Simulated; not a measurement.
# Be₂B: single-point calculation

System: Be₂B (Fm-3m, 3 atoms in the cell).
Method: DFT, r2SCAN, plane waves, PAW, no spin polarisation.

The structure derives from an entry of the Crystallography Open Database.

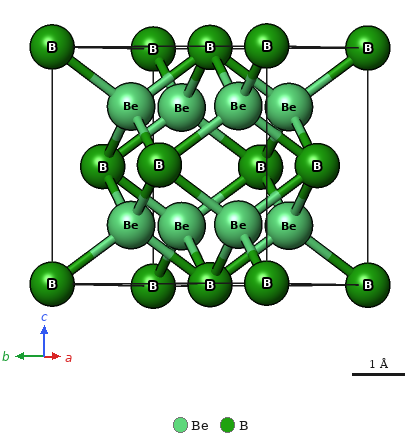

Fig. 1: The structure as given in the input (ball-and-stick view of the cell 4 times as large as that of the calculation, set on its symmetry axes, seen at an oblique angle).

**Input file**
```yaml
crystal:
  lattice:
    - [0.0, 2.2852170991, 2.2852170991]
    - [2.2852170991, 0.0, 2.2852170991]
    - [2.2852170991, 2.2852170991, 0.0]
  atoms:
    - { symbol: Be, position: [0.25, 0.25, 0.25] }
    - { symbol: Be, position: [0.75, 0.75, 0.75] }
    - { symbol: B, position: [0.0, 0.0, 0.0] }
basis:
  ecutwfc: 500
kpoints:
  mp_grid: { grid: [16, 16, 16] }
hamiltonian:
  xc: r2scan
scf:
  occupations: { method: gaussian, width: 0.05 }
  eigensolver: { kind: davidson }
output:
  forces: true
  eigenvalues: true
  stress: true
```

Launched with:
```bash
dft run input.yaml --threads 1 --pin off --max-ram 3072MiB --backend cpu --events-out ev --progress --plain --runs-dir out
```

**Output**
```
Engine: dft, aarch64-unknown-linux-gnu
Pseudopotentials: kind: paw
Pseudopotential: Be, paw, valence charge 2, recommended cutoff 500 eV (meta_gga), Be.paw
Pseudopotential: B, paw, valence charge 3, recommended cutoff 500 eV (meta_gga), B.paw
Functional definition: r2SCAN
  parameter k0 = 0.174
  parameter k1 = 0.065
  parameter a1 = 4.9479
  exchange = r2scan_x(k0 = k0, k1 = k1, a1 = a1)
  correlation = r2scan_c
Crystal: 3 atoms, lattice volume = 23.868 Å³
Basis set: ecut = 500 eV, 609 PW (Γ), exchange–correlation on 96×96×96 points (64 copies of the dense FFT grid, shifted against one another)
Bands: 8, of which v1, the nominal top of the filled ones, is band 4 counted from 1 (3 counted from 0)
Symmetry: 48 space group operations
Space group: Fm-3m (ITA 225), of the structure as read, at distance tolerance 2.9e-5 Å
k-points: 145 of 4096
Non-local potential: Be, projectors of the file, l = 0: 2, l = 1: 2, l = 2: 1
Non-local potential: B, projectors of the file, l = 0: 2, l = 1: 2, l = 2: 1
PAW form: soft (Blöchl's): semilocal exchange-correlation on the pseudo side does not see the compensation charge
PAW frozen core: Be, regenerated for the run's functional (the file was generated under x = pbe(κ = 0.804, μ = 0.2195149727645171), c = pbe(β = 0.06672455060314922))
PAW frozen core: B, regenerated for the run's functional (the file was generated under x = pbe(κ = 0.804, μ = 0.2195149727645171), c = pbe(β = 0.06672455060314922))
PAW one-centre angular grid: Be, 302 points (default); XC on 255 of its mesh's 2635 points in the sphere
PAW one-centre angular grid: B, 302 points (default); XC on 160 Gauss nodes
Initial density: superposition of atomic densities (neutral atoms: chi_scale 0, normalization atom), corrected by the library's trained network
Initial wavefunctions: pseudopotential atomic-orbital guess
Functional: x = r2scan, c = r2scan; τ floored in thin density (d = 2e-4 eV/Å³)
SCF iter   1: F=—  HF=-343.004378 eV  |F-HF|=—  |Δ(HF+E_count)|=         —  Δρ=3.92e-3  dr2=2.27e-3  dr2_τ=1.65e-1  ethr=1.77e-3  ⟨swp⟩=7.2  Hψ=6196  notcnv=1
preconditioner: auto → none  [metal: Δε(μ)=0.048 eV  Ē_g=12.762 eV  σ=0.050 eV  W_gap=0.48  n_scr=0 (ndim 8)  ℏωp=20.1 eV  f_vac=0.000  D(μ)=0.64/eV (n_scr^D=0)]
SCF iter   2: F=—  HF=-343.071511 eV  |F-HF|=—  |Δ(HF+E_count)|=   6.71e-2  Δρ=3.01e-3  dr2=1.17e-3  dr2_τ=1.62e-5  ethr=3.24e-5  ⟨swp⟩=3.7  Hψ=3404  notcnv=0  defer=44
SCF iter   3: F=—  HF=-343.072082 eV  |F-HF|=—  |Δ(HF+E_count)|=   5.72e-4  Δρ=9.61e-4  dr2=1.21e-4  dr2_τ=6.01e-6  ethr=1.67e-5  ⟨swp⟩=2.1  Hψ=1505  notcnv=0
automatic band count: iteration 3 solves 6 bands in place of 8: the levels show a gap, and the empty bands left out lie too high to hold charge; the band table lists the bands solved (type scf.n_extra_bands for more)
iter 4 solved again at ethr=9.15e-8 eV; its pass at ethr=1.72e-6 eV (dr2=6.41e-6 eV) is discarded
SCF iter   4: F=—  HF=-343.072218 eV  |F-HF|=—  |Δ(HF+E_count)|=   1.35e-4  Δρ=2.18e-4  dr2=6.33e-6  dr2_τ=1.42e-7  ethr=9.15e-8  ⟨swp⟩=2.0  Hψ=2773  notcnv=0
iter 5 did not close the SCF: its close was put off for the readings that it lacked (scf_convergence_deferred on its scf_iter line)
SCF iter   5: F=-343.072226 eV  HF=-343.072225 eV  |F-HF|=2.22e-8  |Δ(HF+E_count)|=   7.72e-6  Δρ=1.53e-5  dr2=5.29e-8  dr2_τ=4.66e-9  ethr=9.04e-8  ⟨swp⟩=3.0  Hψ=1775  notcnv=0
SCF iter   6: F=-343.072226 eV  HF=-343.072226 eV  |F-HF|=1.52e-8  |Δ(HF+E_count)|=   1.86e-8  Δρ=1.01e-5  dr2=1.28e-8  dr2_τ=3.75e-10  ethr=7.56e-10  ⟨swp⟩=2.9  Hψ=1650  notcnv=0
SCF 1 converged in 6 iterations: F = -343.072226 eV  dr2 = 1.28e-8
  Residual-converged pass: ⟨swp⟩=3.0  Hψ=1657  notcnv=0  max |occ|·‖R‖ = 6.6e-6 eV (tolerance 6.7e-6 eV)  dr2=1.29e-8  dr2_τ=3.84e-10  dr2_onsite=7.55e-10  max |Δocc| = 1.2e-9
  greatest PAW one-centre occupation: 0.545 electrons in one spin orbital (limit 2), on the B atom at site 2 (counted from 0), in its partial waves of l = 0
SCF converged after 6 iterations
Free energy (F): -343.072226 eV
Harris-Foulkes:  -343.072226 eV  (|F-HF|=1.52e-8)
Internal energy: -343.071410 eV  (E = F + TS)
E sigma→0 (E₀):  -343.071818 eV
Entropy (-TS):   -0.000815 eV (-0.272 meV/atom)
Fermi energy:    6.868278 eV
--- Per-component energies (eV) ---
  E_band       = 15.261381
  E_kinetic    = 89.283752
  E_local      = -22.746457  (includes V_loc(G=0)·N_el)
  E_nonlocal   = 20.412799
  E_hartree    = 7.719491
  E_xc         = -68.913156
  E_vxc        = -85.336047  (∫ρ·V_xc dr)
  E_paw        = -201.949663  (= ΣΔE_a)
  E_vpaw       = -5.551831  (= ΣTr[D̂ρ^β])
  E_aug_tail   = -0.000001  (compensation charges beyond the density's cutoff)
  E_vtau       = 3.760107  (kinetic-family band-sum trace: ∫τ·v_τ [+ j·A + Jᵃ·Aᵃ] dr)
  E_ewald      = -166.835679
  E_core_change = -0.042496  (= ΣΔE_core)
  E_smearing   = -0.000815  (= −TS)
  E_closure    = -0.000000  (closes the sum)
  Σ components = -343.072226   (vs F -343.072226, Δ=0.00e0)
--- Forces (eV/Å), atoms counted from 1 ---
  atom   1  Be    -0.00000000    -0.00000000     0.00000000
  atom   2  Be    -0.00000000    -0.00000000     0.00000000
  atom   3  B     -0.00000000     0.00000000    -0.00000000
  max |Σ_I F_I| component: 1.39e-16 eV/Å
--- Stress (GPa, compression-positive) ---
        0.003102       0.000000      -0.000000
        0.000000       0.003102      -0.000000
       -0.000000       0.000000       0.003102
  P = ⅓ Tr σ = 0.0031 GPa (0.031 kbar)
--- Band table (eV; the first three rows and the last of 145) ---
  k-point 0: bands = ["-5.2943", "9.8274", "9.8274", "9.8274", "11.7316", "11.7316"]
  k-point 1: bands = ["-5.2284", "8.9354", "9.5720", "9.5720", "12.0418", "12.0418"]
  k-point 2: bands = ["-5.0307", "7.4402", "9.0816", "9.0816", "12.6493", "12.6493"]
  k-point 144: bands = ["-0.2208", "2.5837", "2.6951", "2.6951", "15.0439", "16.6444"]
```

**Key numbers**

| quantity | value |
| --- | --- |
| outcome | converged |
| space group (tolerance 0.01 Å) | Fm-3m (225) |
| electrons treated | 7 |
| free energy | −343.0722 eV |
| Fermi energy | 6.868 eV |
| gap on the k-point mesh | none (metallic) |
| pressure | 0.00 GPa |
| largest force (length of the vector) | under 0.001 eV/Å |
| hardware | 1 thread of an Arm (aarch64) CPU, shared host |
| wall time | 4.3 s |
| peak memory | 0.35 GiB |

**Remarks**

Settings chosen away from the usual ones: scf.eigensolver.kind set to davidson; scf.occupations.width set to 0.05 (from 0.1).
